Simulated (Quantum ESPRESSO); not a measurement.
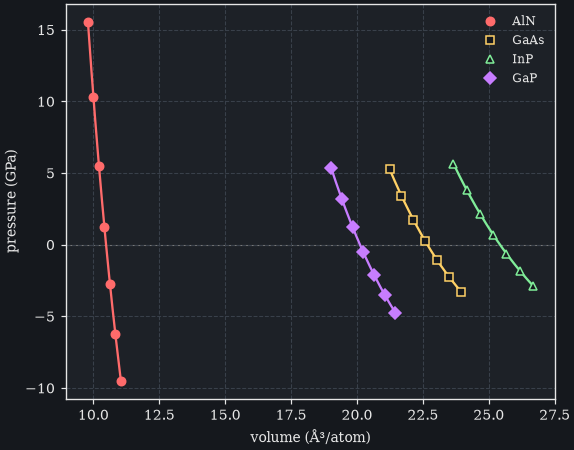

The plot gives the computed pressure against volume, with one curve for each compound, for AlN, GaAs, GaP and InP (all in space group F-43m (No. 216)).

Method: plane-wave DFT, no spin polarisation; energies at scaled volumes of the given cell, shape and fractions fixed, counted from the fit's minimum, third-order Birch-Murnaghan fit (Quantum ESPRESSO 7.5). Level: PBEsol.

occupations Fermi–Dirac; smearing width 0.05 eV; potentials PseudoDojo 0.4.1 SR PBEsol standard.

Settings that differ: AlN: density cutoff 4570 eV, wave cutoff 1140 eV, k mesh 10×10×10; GaAs: density cutoff 4570 eV, wave cutoff 1140 eV, k mesh 8×8×8; InP: density cutoff 3810 eV, wave cutoff 952 eV, k mesh 8×8×8; GaP: density cutoff 4350 eV, wave cutoff 1090 eV, k mesh 8×8×8.

> Order the curves by fitted equilibrium volume, smallest first.

AlN 10.480, GaP 20.121, GaAs 22.676, InP 25.428 Å³/atom.

> For AlN: what does the pressure do across the range?

It falls from 15.54 GPa at volume 9.79 Å³/atom to −9.48 GPa at 11.04 Å³/atom, and changes sign near 10.48 Å³/atom.

> For GaAs: read off the course of the pressure.

It falls from 5.29 GPa at volume 21.23 Å³/atom to −3.27 GPa at 23.95 Å³/atom, and changes sign near 22.67 Å³/atom.

Timing: 4 timed runs behind this (PBEsol equation of state; inputs of 2 atoms) took 82 s to 3.5 min of wall time each, on one thread of Arm Neoverse V2 or Intel Xeon Platinum 8488C (Sapphire Rapids). Launch command: `OMP_NUM_THREADS=1 pw.x -in pw.in > pw.out`. The hosts were shared with other jobs, which can slow a run.
